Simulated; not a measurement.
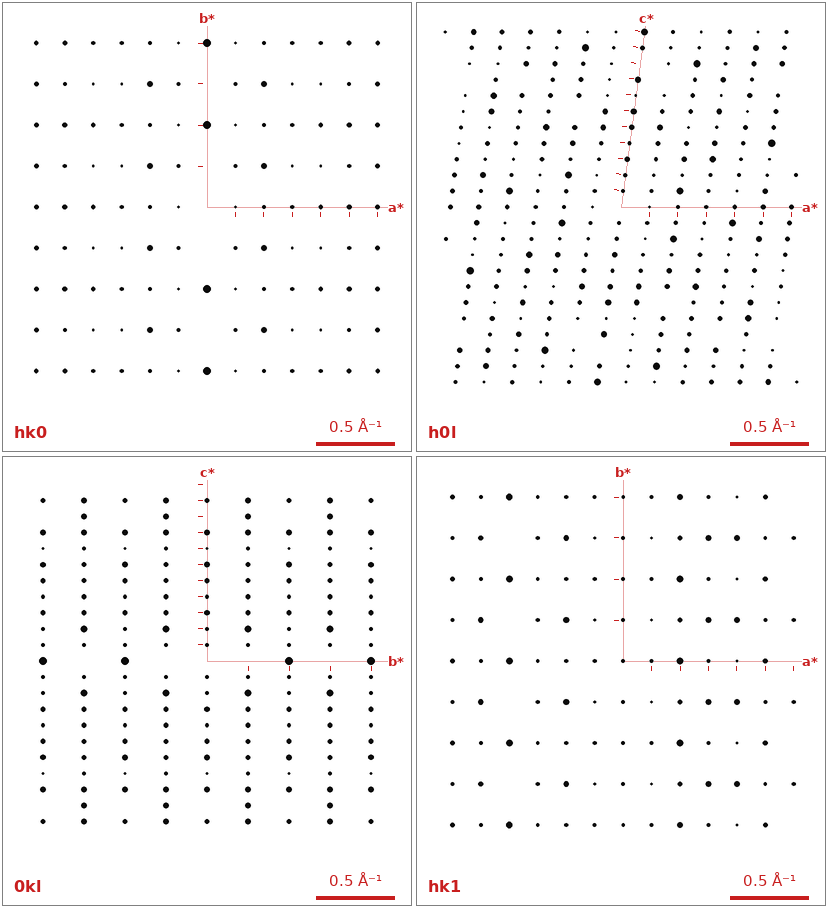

Four undistorted layers of reciprocal space, calculated for a single crystal (neutrons, kinematic |F|², B = 0.5 Å²). Tick marks count the reciprocal lattice steps of the conventional cell along each axis.

The compound is ZrSe3. Structure: the geometry relaxed with the program, DFT, PAW plane waves, r2scan.

### What cell do the layers give?

a* = 0.183, b* = 0.265, c* = 0.104 Å⁻¹, β* = 82.4°; the cell is monoclinic with a = 5.50 Å, b = 3.78 Å, c = 9.74 Å, β = 97.61°.

### Which reflection conditions do the layers show?

Reflections are present only under these conditions. hkl: no condition; hk0: no condition; h0l: no condition; 0kl: no condition; h00: no condition; 0k0: k = 2n; 00l: no condition. The lattice is primitive (P). A few very weak reflections are below the display threshold.

### Which space groups fit?

The intensities have Laue symmetry 2/m (the hk0 layer shows 2mm, hk1 shows m). With these conditions the candidates are P2_1 (No. 4), P2_1/m (No. 11). Diffraction geometry alone does not choose among them; the structure has P2_1/m.

Run time: the run behind this (8 atoms in its input) took 3.9 min (wall time) on 2 threads of Arm Neoverse V1, with a peak memory of 1.1 GiB. Launch command: `dft run input.yaml --threads 2 --pin off --max-ram 3584MiB --backend cpu --events-out ev --progress --plain --runs-dir out`. The host was shared with other jobs. The program was a development build.
